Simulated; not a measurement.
**CdHg2: varying the input**

Aim: change settings of a sound input for CdHg2 at random, sound and unsound, see how each run ends, and step back from each failure until it runs.

Method: DFT PBE, scalar-relativistic, plane waves, PAW for the reference; the trials change it, as their inputs show.

**1. The system as given**

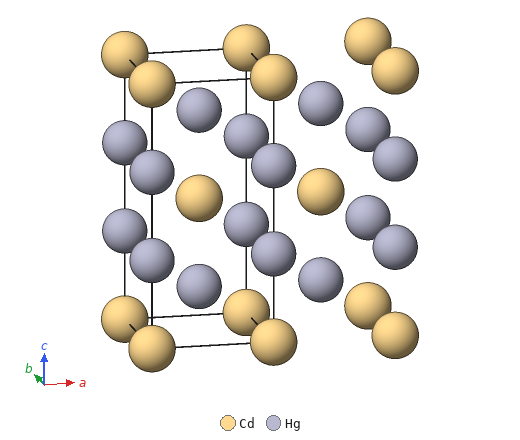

The starting structure, seen slightly off an axis (cadmium orange, mercury light grey). 2×1×1 cells are drawn. Atoms on the faces are drawn again on the opposite ones. The cell drawn here is the conventional one.

As a file:

```xyz
3
Lattice="-2.0529 2.0529 4.4922 2.0529 -2.0529 4.4922 2.0529 2.0529 -4.4922" Properties=species:S:1:pos:R:3 pbc="T T T"
Cd    0.0000    0.0000    0.0000
Hg    0.0000    0.0000    2.9943
Hg    0.0000    0.0000    5.9901
```

Source of the structure: the Materials Project (structure only). It is taken as it stands there.

**2. The reference run**

The input, input.yaml:

```yaml
crystal:
  lattice:
    - [-2.052865, 2.052865, 4.492229]
    - [2.052865, -2.052865, 4.492229]
    - [2.052865, 2.052865, -4.492229]
  atoms:
    - { symbol: Cd, position: [0.0, 0.0, 0.0] }
    - { symbol: Hg, position: [0.333281, 0.333281, 0.0] }
    - { symbol: Hg, position: [0.666719, 0.666719, 0.0] }
basis:
  ecutwfc: 420
kpoints:
  mp_grid: { grid: [6, 6, 6] }
hamiltonian:
  xc: pbe
scf:
  occupations: { method: gaussian, width: 0.1 }
output:
  forces: true
  stress: true
  eigenvalues: true
```

The run is started by

```console
$ dft run input.yaml --threads 1 --pin off --max-ram 1331MiB --backend cpu --events-out ev --progress --plain --runs-dir out
```

Output, cut to the lines that bear on the results:

```text
Warning: RAYON_NUM_THREADS=1 ignored (pool sized by the plan → 1); use --threads N
[...]
Pseudopotentials: kind: paw
Pseudopotential: Cd, paw, valence charge 20, recommended cutoff 420 eV (normal), Cd.paw
Pseudopotential: Hg, paw, valence charge 20, recommended cutoff 420 eV (normal), Hg.paw
Functional definition: PBE
[...]
Crystal: 3 atoms, lattice volume = 75.726 Å³
Basis set: ecut = 420 eV, 1467 PW (Γ), exchange–correlation on 72×72×72 points (8 copies of the dense FFT grid, shifted against one another)
Bands: 36, of which v1, the nominal top of the filled ones, is band 30 counted from 1 (29 counted from 0)
Symmetry: 16 space group operations
Space group: I4/mmm (ITA 139), of the structure as read, at distance tolerance 4.2e-5 Å
k-points: 30 of 216
[...]
SCF iter   1: F=—  HF=-35881.303963 eV  |F-HF|=—  |Δ(HF+E_count)|=         —  Δρ=7.10e-4  dr2=2.48e-4  ethr=1.77e-3  ⟨swp⟩=5.9  Hψ=3843  notcnv=0  defer=6
[...]
SCF iter   6: F=-35881.305510 eV  HF=-35881.305510 eV  |F-HF|=5.68e-10  |Δ(HF+E_count)|=   8.91e-9  Δρ=3.55e-6  dr2=8.70e-9  ethr=9.93e-11  ⟨swp⟩=5.6  Hψ=4610  notcnv=0
[...]
SCF converged after 6 iterations
Free energy (F): -35881.305510 eV
[...]
E sigma→0 (E₀):  -35881.303407 eV
Entropy (-TS):   -0.004205 eV (-1.402 meV/atom)
Fermi energy:    13.090272 eV
[...]
--- Forces (eV/Å), atoms counted from 1 ---
  atom   1  Cd    -0.00000000     0.00000000     0.00000000
  atom   2  Hg    -0.00000000     0.00000000    -0.01923679
  atom   3  Hg     0.00000000     0.00000000     0.01923679
[...]
--- Stress (GPa, compression-positive) ---
        0.334866      -0.000000      -0.000000
       -0.000000       0.334866      -0.000000
       -0.000000      -0.000000      -0.945978
  P = ⅓ Tr σ = -0.0921 GPa (-0.921 kbar)
--- Band table (eV; the first three rows and the last of 30) ---
[...]
```

It took 6 s on 1 thread of an x86-64 CPU, shared host; peak memory 0.4 GiB.

Result: -11960.4345 eV/atom at zero smearing, pressure -0.09 GPa, largest force 0.019 eV/Å and no gap on the mesh.

The inputs are trials, many of them unsound on purpose. Their numbers show the effect of the settings and aren't properties of the material. Energies are extrapolated to zero smearing. Many trials also carry a cap on SCF cycles, which stays when other changes are undone.

**3. Trial 1**

Changes to input.yaml since step 2:

```diff
@@ -9,2 +9,3 @@
     - { symbol: Hg, position: [0.666719, 0.666719, 0.0] }
+total_charge: -0.5
 basis:
@@ -14,3 +15,4 @@
 hamiltonian:
-  xc: pbe
+  xc: pw92
+  dispersion: none
 scf:
```

The run is started by

```console
$ dft run input.yaml --threads 1 --pin off --max-ram 1331MiB --backend cpu --events-out ev --progress --plain --runs-dir out
```

Output, cut to the lines that bear on the results:

```text
[...]
SCF converged after 7 iterations
Free energy (F): -35156.108318 eV
[...]
E sigma→0 (E₀):  -35156.106221 eV
Entropy (-TS):   -0.004193 eV (-1.398 meV/atom)
Fermi energy:    13.073979 eV
[...]
--- Forces (eV/Å), atoms counted from 1 ---
  atom   1  Cd    -0.00000000     0.00000000     0.00000000
  atom   2  Hg     0.00000000     0.00000000     0.01522674
  atom   3  Hg    -0.00000000     0.00000000    -0.01522674
[...]
--- Stress (GPa, compression-positive) ---
       -3.921251       0.000000       0.000000
        0.000000      -3.921251       0.000000
        0.000000       0.000000      -5.302824
  P = ⅓ Tr σ = -4.3818 GPa (-43.818 kbar)
--- Band table (eV; the first three rows and the last of 30) ---
[...]
```

Wall time 7.6 s (1 thread of an x86-64 CPU, shared host); peak memory 0.39 GiB.

The run converges in 7 SCF iterations on 30 irreducible k-points: pressure -4.38 GPa (with the neutralising background of the charged cell), largest force 0.015 eV/Å, no gap on the mesh.

**4. Trial 2**

Changes to input.yaml since step 2:

```diff
@@ -11,4 +11,5 @@
   ecutwfc: 420
+  ecutrho_ratio: 10
 kpoints:
-  mp_grid: { grid: [6, 6, 6] }
+  mp_grid: { grid: [3, 4, 7] }
 hamiltonian:
@@ -17,2 +18,3 @@
   occupations: { method: gaussian, width: 0.1 }
+  n_extra_bands: 20
 output:
```

The run is started by

```console
$ dft run input.yaml --threads 1 --pin off --max-ram 1331MiB --backend cpu --events-out ev --progress --plain --runs-dir out
```

Output, cut to the lines that bear on the results:

```text
Warning: crystal.symmetry: narrowed to the stabiliser of the k-point mesh — unitary ops 16 → 2; excluded 14 operations that carry a point of the 3×4×7 mesh (shift [0, 0, 0]) off the mesh (the run samples exactly the mesh kpoints.mp_grid names, as under crystal.symmetry.detect: false, and [...]
Warning: RAYON_NUM_THREADS=1 ignored (pool sized by the plan → 1); use --threads N
scf.n_extra_bands = 20 over 30 filled bands (N_el = 60.0): the run solves 50 bands
[...]
Pseudopotentials: kind: paw
Pseudopotential: Cd, paw, valence charge 20, recommended cutoff 420 eV (normal), Cd.paw
Pseudopotential: Hg, paw, valence charge 20, recommended cutoff 420 eV (normal), Hg.paw
Functional definition: PBE
[...]
Crystal: 3 atoms, lattice volume = 75.726 Å³
Basis set: ecut = 420 eV, 1467 PW (Γ), exchange–correlation on 120×120×120 points (8 copies of the dense FFT grid, shifted against one another)
Bands: 50, of which v1, the nominal top of the filled ones, is band 30 counted from 1 (29 counted from 0)
Symmetry: 2 space group operations
k-points: 43 of 84
[...]
SCF iter   1: F=—  HF=-35881.257729 eV  |F-HF|=—  |Δ(HF+E_count)|=         —  Δρ=1.37e-3  dr2=1.99e-3  ethr=1.77e-3  ⟨swp⟩=5.4  Hψ=8082  notcnv=0  defer=416
[...]
SCF iter   7: F=-35881.258527 eV  HF=-35881.258527 eV  |F-HF|=1.46e-10  |Δ(HF+E_count)|=   2.32e-8  Δρ=3.34e-6  dr2=1.22e-8  ethr=1.67e-10  ⟨swp⟩=14.0  Hψ=11833  notcnv=0
[...]
SCF converged after 7 iterations
Free energy (F): -35881.258527 eV
[...]
E sigma→0 (E₀):  -35881.254917 eV
Entropy (-TS):   -0.007220 eV (-2.407 meV/atom)
Fermi energy:    13.042833 eV
[...]
--- Forces (eV/Å), atoms counted from 1 ---
  atom   1  Cd     0.00000000     0.00000000     0.00000000
  atom   2  Hg    -0.03564918     0.06239122    -0.00623355
  atom   3  Hg     0.03564918    -0.06239122     0.00623355
[...]
--- Stress (GPa, compression-positive) ---
       -0.203582      -1.036288      -0.597952
       -1.036288      -0.675059       0.268168
       -0.597952       0.268168      -0.150217
  P = ⅓ Tr σ = -0.3430 GPa (-3.430 kbar)
--- Band table (eV; the first three rows and the last of 43) ---
[...]
```

It took 16 s on 1 thread of an x86-64 CPU, shared host; peak memory 0.6 GiB.

The run converges in 7 SCF iterations on 43 irreducible k-points: energy 16.2 meV per atom above the reference, pressure -0.34 GPa, largest force 0.072 eV/Å, no gap on the mesh. It warns that the mesh lowers the symmetry.

**5. Trial 3**

Changes to input.yaml since step 2:

```diff
@@ -10,3 +10,3 @@
 basis:
-  ecutwfc: 420
+  ecutwfc: 220
 kpoints:
@@ -16,3 +16,3 @@
 scf:
-  occupations: { method: gaussian, width: 0.1 }
+  occupations: { method: tetrahedron_uncorrected }
 output:
```

The run is started by

```console
$ dft run input.yaml --threads 1 --pin off --max-ram 1331MiB --backend cpu --events-out ev --progress --plain --runs-dir out
```

Output, cut to the lines that bear on the results:

```text
Warning: basis.ecutwfc = 220 eV is below the records' recommended 420 eV, and the density's cutoff is lower with it unless basis.ecutrho_ratio is high enough to keep the records' density cutoff: compare with a run at a higher cutoff
Warning: RAYON_NUM_THREADS=1 ignored (pool sized by the plan → 1); use --threads N
[...]
Pseudopotentials: kind: paw
Pseudopotential: Cd, paw, valence charge 20, recommended cutoff 420 eV (normal), Cd.paw
Pseudopotential: Hg, paw, valence charge 20, recommended cutoff 420 eV (normal), Hg.paw
Functional definition: PBE
[...]
Crystal: 3 atoms, lattice volume = 75.726 Å³
Basis set: ecut = 220 eV, 551 PW (Γ), exchange–correlation on 54×54×54 points (8 copies of the dense FFT grid, shifted against one another)
Bands: 36, of which v1, the nominal top of the filled ones, is band 30 counted from 1 (29 counted from 0)
Symmetry: 16 space group operations
Space group: I4/mmm (ITA 139), of the structure as read, at distance tolerance 4.2e-5 Å
k-points: 30 of 216
[...]
SCF iter   1: F=—  HF=-35867.043846 eV  |F-HF|=—  |Δ(HF+E_count)|=         —  Δρ=7.88e-2  dr2=2.19e0  ethr=1.77e-3  ⟨swp⟩=5.9  Hψ=3706  notcnv=0
[...]
SCF iter   8: F=-35866.009760 eV  HF=-35866.009760 eV  |F-HF|=4.27e-9  |Δ(HF+E_count)|=   8.27e-8  Δρ=2.79e-6  dr2=6.08e-9  ethr=1.67e-10  ⟨swp⟩=3.1  Hψ=2890  notcnv=0
[...]
SCF converged after 8 iterations
Free energy (F): -35866.009760 eV
[...]
E sigma→0 (E₀):  -35866.009760 eV
Fermi energy:    13.132794 eV
[...]
--- Forces (eV/Å), atoms counted from 1 ---
  atom   1  Cd    -0.00000000    -0.00000000     0.00000000
  atom   2  Hg    -0.00000000     0.00000000    -0.05577806
  atom   3  Hg     0.00000000     0.00000000     0.05577806
[...]
--- Stress (GPa, compression-positive) ---
        1.057790       0.000000      -0.000000
        0.000000       1.057790      -0.000000
       -0.000000      -0.000000       5.898315
  P = ⅓ Tr σ = 2.6713 GPa (26.713 kbar)
--- Band table (eV; the first three rows and the last of 30) ---
[...]
```

Wall time 4.3 s (1 thread of an x86-64 CPU, shared host); peak memory 0.33 GiB.

The run converges in 8 SCF iterations on 30 irreducible k-points: energy 5.10 eV per atom above the reference, pressure 2.67 GPa, largest force 0.056 eV/Å, no gap on the mesh. It warns that the cutoff lies under the recommended one.

**6. Trial 4**

Changes to input.yaml since step 2:

```diff
@@ -10,3 +10,3 @@
 basis:
-  ecutwfc: 420
+  ecutwfc: 620
 kpoints:
```

The run is started by

```console
$ dft run input.yaml --threads 1 --pin off --max-ram 1331MiB --backend cpu --events-out ev --progress --plain --runs-dir out
```

Output, cut to the lines that bear on the results:

```text
Warning: RAYON_NUM_THREADS=1 ignored (pool sized by the plan → 1); use --threads N
[...]
Pseudopotentials: kind: paw
Pseudopotential: Cd, paw, valence charge 20, recommended cutoff 420 eV (normal), Cd.paw
Pseudopotential: Hg, paw, valence charge 20, recommended cutoff 420 eV (normal), Hg.paw
Functional definition: PBE
[...]
Crystal: 3 atoms, lattice volume = 75.726 Å³
Basis set: ecut = 620 eV, 2615 PW (Γ), exchange–correlation on 90×90×90 points (8 copies of the dense FFT grid, shifted against one another)
Bands: 36, of which v1, the nominal top of the filled ones, is band 30 counted from 1 (29 counted from 0)
Symmetry: 16 space group operations
Space group: I4/mmm (ITA 139), of the structure as read, at distance tolerance 4.2e-5 Å
k-points: 30 of 216
[...]
SCF iter   1: F=—  HF=-35881.310085 eV  |F-HF|=—  |Δ(HF+E_count)|=         —  Δρ=1.02e-3  dr2=3.25e-4  ethr=1.77e-3  ⟨swp⟩=5.9  Hψ=3881  notcnv=0  defer=4
[...]
SCF iter   6: F=-35881.311651 eV  HF=-35881.311651 eV  |F-HF|=1.48e-9  |Δ(HF+E_count)|=   5.65e-9  Δρ=3.73e-6  dr2=8.85e-9  ethr=1.52e-10  ⟨swp⟩=5.8  Hψ=4714  notcnv=0
[...]
SCF converged after 6 iterations
Free energy (F): -35881.311651 eV
[...]
E sigma→0 (E₀):  -35881.309550 eV
Entropy (-TS):   -0.004203 eV (-1.401 meV/atom)
Fermi energy:    13.089972 eV
[...]
--- Forces (eV/Å), atoms counted from 1 ---
  atom   1  Cd    -0.00000000     0.00000000     0.00000000
  atom   2  Hg    -0.00000000     0.00000000    -0.01940601
  atom   3  Hg     0.00000000    -0.00000000     0.01940601
[...]
--- Stress (GPa, compression-positive) ---
        0.337226      -0.000000      -0.000000
       -0.000000       0.337226      -0.000000
       -0.000000      -0.000000      -0.942578
  P = ⅓ Tr σ = -0.0894 GPa (-0.894 kbar)
--- Band table (eV; the first three rows and the last of 30) ---
[...]
```

It took 11 s on 1 thread of an x86-64 CPU, shared host; peak memory 0.47 GiB.

The run converges in 6 SCF iterations on 30 irreducible k-points: energy 2.05 meV per atom below the reference, pressure -0.09 GPa, largest force 0.019 eV/Å, no gap on the mesh.

**7. Trial 5**

Changes to input.yaml since step 2:

```diff
@@ -12,7 +12,12 @@
 kpoints:
-  mp_grid: { grid: [6, 6, 6] }
+  mp_grid: { grid: [2, 2, 2] }
 hamiltonian:
   xc: pbe
+  dispersion: d3bj
 scf:
   occupations: { method: gaussian, width: 0.1 }
+  mixing: { algorithm: msr1, beta: 0.35, ndim: 20, preconditioner: ldos }
+  initial_density: { chi_scale: 0, normalization: atom }
+  eigensolver: { kind: davidson }
+  max_iter: 100
 output:
```

The run is started by

```console
$ dft run input.yaml --threads 1 --pin off --max-ram 1331MiB --backend cpu --events-out ev --progress --plain --runs-dir out
```

Output, cut to the lines that bear on the results:

```text
Warning: RAYON_NUM_THREADS=1 ignored (pool sized by the plan → 1); use --threads N
[...]
Pseudopotentials: kind: paw
Pseudopotential: Cd, paw, valence charge 20, recommended cutoff 420 eV (normal), Cd.paw
Pseudopotential: Hg, paw, valence charge 20, recommended cutoff 420 eV (normal), Hg.paw
Functional definition: PBE
[...]
Crystal: 3 atoms, lattice volume = 75.726 Å³
Basis set: ecut = 420 eV, 1467 PW (Γ), exchange–correlation on 72×72×72 points (8 copies of the dense FFT grid, shifted against one another)
Bands: 36, of which v1, the nominal top of the filled ones, is band 30 counted from 1 (29 counted from 0)
Symmetry: 16 space group operations
Space group: I4/mmm (ITA 139), of the structure as read, at distance tolerance 4.2e-5 Å
k-points: 4 of 8
[...]
SCF iter   1: F=—  HF=-35882.247082 eV  |F-HF|=—  |Δ(HF+E_count)|=         —  Δρ=2.77e-2  dr2=7.29e-1  ethr=1.00e-1  ⟨swp⟩=6.8  Hψ=406  notcnv=0
[...]
SCF iter  10: F=-35882.230668 eV  HF=-35882.230668 eV  |F-HF|=1.27e-8  |Δ(HF+E_count)|=   6.42e-7  Δρ=6.38e-6  dr2=2.19e-8  ethr=1.53e-9  ⟨swp⟩=3.0  Hψ=311  notcnv=0
[...]
SCF converged after 10 iterations
Free energy (F): -35882.230668 eV
[...]
E sigma→0 (E₀):  -35882.219433 eV
Entropy (-TS):   -0.022470 eV (-7.490 meV/atom)
Fermi energy:    13.034542 eV
[...]
--- Forces (eV/Å), atoms counted from 1 ---
  atom   1  Cd    -0.00000000    -0.00000000     0.00000000
  atom   2  Hg    -0.00000000    -0.00000000    -0.08187159
  atom   3  Hg     0.00000000    -0.00000000     0.08187159
[...]
--- Stress (GPa, compression-positive) ---
       -5.827485       0.000000       0.000000
        0.000000      -5.827485       0.000000
        0.000000       0.000000      -7.421354
  P = ⅓ Tr σ = -6.3588 GPa (-63.588 kbar)
--- Band table (eV) ---
[...]
```

Wall time 3.4 s (1 thread of an x86-64 CPU, shared host); peak memory 0.32 GiB.

The run converges in 10 SCF iterations on 4 irreducible k-points: pressure -6.36 GPa, largest force 0.082 eV/Å, no gap on the mesh.

**8. Trial 6**

Changes to input.yaml since step 2:

```diff
@@ -11,2 +11,3 @@
   ecutwfc: 420
+  xc_grid: 0
 kpoints:
@@ -17,2 +18,4 @@
   occupations: { method: gaussian, width: 0.1 }
+  convergence: { dr2_threshold: "1e-8 eV" }
+  max_iter: 98
 output:
```

The run is started by

```console
$ dft run input.yaml --threads 1 --pin off --max-ram 1331MiB --backend cpu --events-out ev --progress --plain --runs-dir out
```

Output:

```text
Error: YAML parse error: error: line 12 column 12: basis.xc_grid: `0` is not a whole number from 1 to 63 (the points along each axis for each point of the dense box); leave the key out and the level goes by the root key accuracy, what the run computes, its functional and its kind of files
  --> <input>:12:12
   |
10 | basis:
11 |   ecutwfc: 420
12 |   xc_grid: 0
   |            ^ basis.xc_grid: `0` is not a whole number from 1 to 63 (the points along each axis for each point of the dense box); leave the key out and the level goes by the root key accuracy, what the run computes, its functional and its kind of files
13 | kpoints:
14 |   mp_grid: { grid: [6, 6, 6] }
   |
```

Wall time 0.02 s (1 thread, shared host); peak memory 0.05 GiB.

The program refuses the input.

**9. Trial 6, with the grid and accuracy keys set back**

Changes to input.yaml since step 8:

```diff
@@ -11,3 +11,2 @@
   ecutwfc: 420
-  xc_grid: 0
 kpoints:
```

The run is started by

```console
$ dft run input.yaml --threads 1 --pin off --max-ram 1331MiB --backend cpu --events-out ev --progress --plain --runs-dir out
```

Output, cut to the lines that bear on the results:

```text
Warning: output.stress: scf.convergence.dr2_threshold = 1e-8 eV is looser than the 3e-10 eV advised for a printed stress (1e-10 eV for each atom of the cell: 3). What an SCF threshold leaves in a stress goes as its square root, and in the free energy as the threshold itself, and one [...]
Warning: RAYON_NUM_THREADS=1 ignored (pool sized by the plan → 1); use --threads N
[...]
Pseudopotentials: kind: paw
Pseudopotential: Cd, paw, valence charge 20, recommended cutoff 420 eV (normal), Cd.paw
Pseudopotential: Hg, paw, valence charge 20, recommended cutoff 420 eV (normal), Hg.paw
Functional definition: PBE
[...]
Crystal: 3 atoms, lattice volume = 75.726 Å³
Basis set: ecut = 420 eV, 1467 PW (Γ), exchange–correlation on 72×72×72 points (8 copies of the dense FFT grid, shifted against one another)
Bands: 36, of which v1, the nominal top of the filled ones, is band 30 counted from 1 (29 counted from 0)
Symmetry: 16 space group operations
Space group: I4/mmm (ITA 139), of the structure as read, at distance tolerance 4.2e-5 Å
k-points: 30 of 216
[...]
SCF iter   1: F=—  HF=-35881.303963 eV  |F-HF|=—  |Δ(HF+E_count)|=         —  Δρ=7.10e-4  dr2=2.48e-4  ethr=1.77e-3  ⟨swp⟩=5.9  Hψ=3843  notcnv=0  defer=6
[...]
SCF iter   6: F=-35881.305510 eV  HF=-35881.305510 eV  |F-HF|=5.53e-10  |Δ(HF+E_count)|=   9.00e-9  Δρ=3.56e-6  dr2=8.71e-9  ethr=1.67e-11  ⟨swp⟩=7.7  Hψ=4268  notcnv=0
[...]
SCF converged after 6 iterations
Free energy (F): -35881.305510 eV
[...]
E sigma→0 (E₀):  -35881.303407 eV
Entropy (-TS):   -0.004205 eV (-1.402 meV/atom)
Fermi energy:    13.090272 eV
[...]
--- Forces (eV/Å), atoms counted from 1 ---
  atom   1  Cd    -0.00000000     0.00000000     0.00000000
  atom   2  Hg    -0.00000000    -0.00000000    -0.01923754
  atom   3  Hg     0.00000000    -0.00000000     0.01923754
[...]
--- Stress (GPa, compression-positive) ---
        0.334864      -0.000000      -0.000000
       -0.000000       0.334864      -0.000000
       -0.000000      -0.000000      -0.945976
  P = ⅓ Tr σ = -0.0921 GPa (-0.921 kbar)
--- Band table (eV; the first three rows and the last of 30) ---
[...]
```

Run time: 7.1 s. Hardware: 1 thread of an x86-64 CPU, shared host; peak memory 0.4 GiB.

The run converges in 6 SCF iterations on 30 irreducible k-points: the reference's energy to 0.01 meV per atom, pressure -0.09 GPa, largest force 0.019 eV/Å, no gap on the mesh. It warns that the typed SCF threshold is loose for the stress.

**10. Summary of the trials**

| trial | keys drawn | first outcome | set back | last run, energy against the reference (per atom) | its CPU time |
| --- | --- | --- | --- | --- | --- |
| 1 | the charge, the dispersion correction, the functional | converged | none | n/a | 7.7 s |
| 2 | the band count, the k-points, the density cutoff | converged | none | 16.2 meV | 16 s |
| 3 | the wavefunction cutoff, the occupations | converged | none | 5.10 eV | 4.2 s |
| 4 | the wavefunction cutoff | converged | none | -2.05 meV | 11 s |
| 5 | the dispersion correction, the k-points, the mixing, the solver | converged | none | n/a | 3.4 s |
| 6 | the SCF limits, the grid and accuracy keys | refused | the grid and accuracy keys | 0.00 meV | 7.1 s |

Of the 6 drawn inputs in this table 5 converged at once. Energies (at zero smearing) are compared only where functional, U, dispersion, potentials, charge, fields and number of atoms are the reference's. The inputs are trials, many of them unsound on purpose. Their numbers show the effect of the settings and aren't properties of the material.
